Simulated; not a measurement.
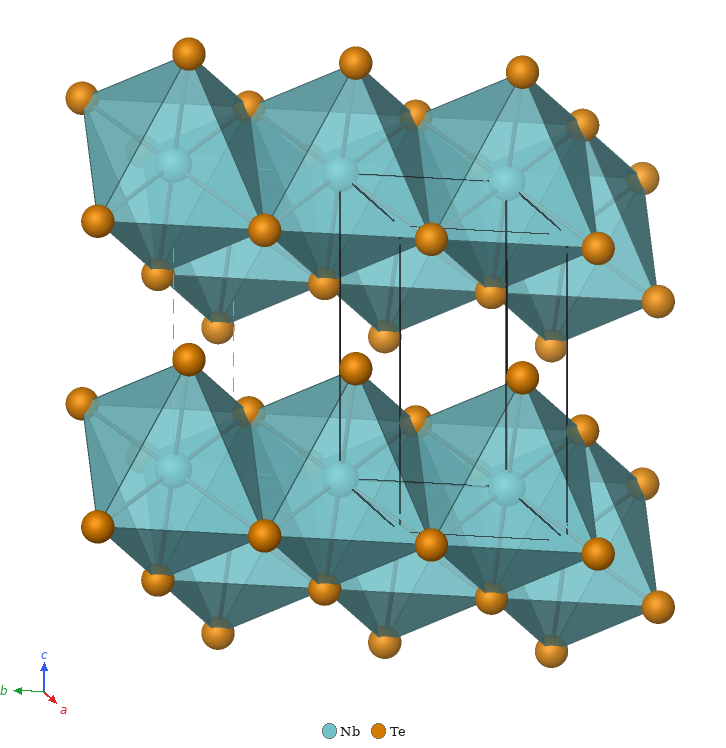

An orthographic polyhedral view of the structure, from a general direction. The solid box is one conventional unit cell, and 1×2×1 cells are shown. Some atoms of the next cells are drawn as well.

The composition is NbTe$_{2}$.

Name the structure type.

Answer. Cadmium iodide (CdI₂, 1T) type.

What lies around Te?

Answer. Three Nb in a trigonal pyramidal arrangement.

What lies around Nb?

Answer. Each Nb has six Te in a distorted octahedral arrangement.

In how many dimensions do the bonds extend?

Answer. The bonds build NbTe2 layers parallel to (001).

What polyhedra appear, and what do they share?

Answer. The polyhedra are NbTe6 octahedra; they share edges.

Starting structure: a structure listed in the Materials Project. Earlier steps of the study, as a rule a relaxation of our own, may have changed the cell and positions, so they can lie some per cent off the listed ones. An electronic-structure calculation with the program was run on it.

At this level of theory the run's own cell isn't at rest (stretched, at -7 GPa and force components up to 0.8 eV/Å), so its distances can differ from those at equilibrium, the more so the softer the solid.

Run time: the PBEsol single point behind this (3 atoms in its input) took 26 s of wall time on one thread of Intel Xeon Platinum 8581C (Emerald Rapids), with a peak memory of 0.66 GiB. The command was `dft run input.yaml --threads 1 --pin off --max-ram 2560MiB --backend cpu --events-out ev --progress --plain --runs-dir out`. The host was shared with other jobs. The program was a development build.
